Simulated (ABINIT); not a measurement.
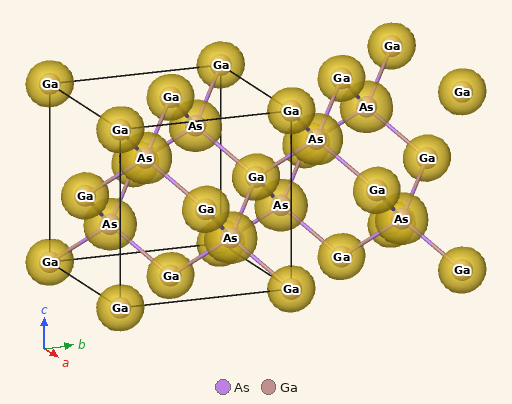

GaAs. Isosurface of the valence pseudo-density at 1 e/Å³ (yellow), seen slightly off an axis. Sticks mark near contacts.

Space group F-43m.

Theory: Kohn-Sham DFT of a periodic cell, r2SCAN, unnamed-code PAW PBE default generated set, frozen core in ABINIT.

In a PAW calculation such maps are meaningful between the atoms, not at the nuclei.

> How is the density connected at this value?

At this value the density breaks into separate islands; it holds about 70 % of the electrons treated as valence. It bridges none of the near contacts. It is pinched off along the sampled Ga–As (2.45 Å) contacts. On the grid the lowest density along these lines, outside the cores, is 0.48 e/Å³ (Ga–As, 2.45 Å).

> Does the calculation make it a metal, or give it a gap?

It is gapped, with a Kohn–Sham gap of 1.0 eV on the k-point mesh, an upper bound to the gap of this method.

The r2SCAN single point behind this (2 atoms in its input) took 59 s on 4 MPI ranks of Intel Xeon Platinum 8375C (Ice Lake). Launch command: `mpirun --bind-to none -np 4 abinit run.abi > log 2>&1`. The host was shared, so the time is rough.
